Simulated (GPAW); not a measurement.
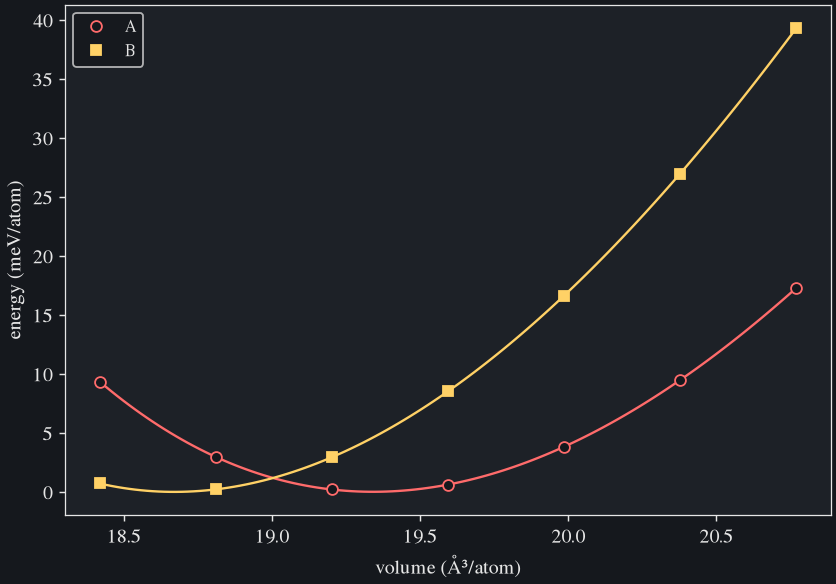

The picture above shows the energy against volume, with one curve for each functional, for Ga (space group Cmce). The labels are replaced by letters. In alphabetical order the cases are: LDA; PBEsol.

How it was computed, with GPAW 26.7.0: PAW DFT in plane waves, on a grid or in atomic orbitals, no spin polarisation; energies at scaled volumes of the given cell, shape and fractions fixed, counted from the fit's minimum, third-order Birch-Murnaghan fit. All runs: no spin polarisation.

occupations Fermi–Dirac; smearing width 0.05 eV; wave cutoff 600 eV.

Question: Which letter stands for which functional?

Answer: A: PBEsol; B: LDA.

Limits of the calculation: the atomic fractions, and in a volume scan the shape, are frozen while scaling, which makes layered, chain and framework solids too stiff.

Wall times with 4 atoms in the input: LDA equation of state, 2.1 min; PBEsol equation of state, 3.3 min. They ran on one thread of Intel Xeon 6975P-C (Granite Rapids). Each time covers all that its run computed. The hosts were shared with other jobs.
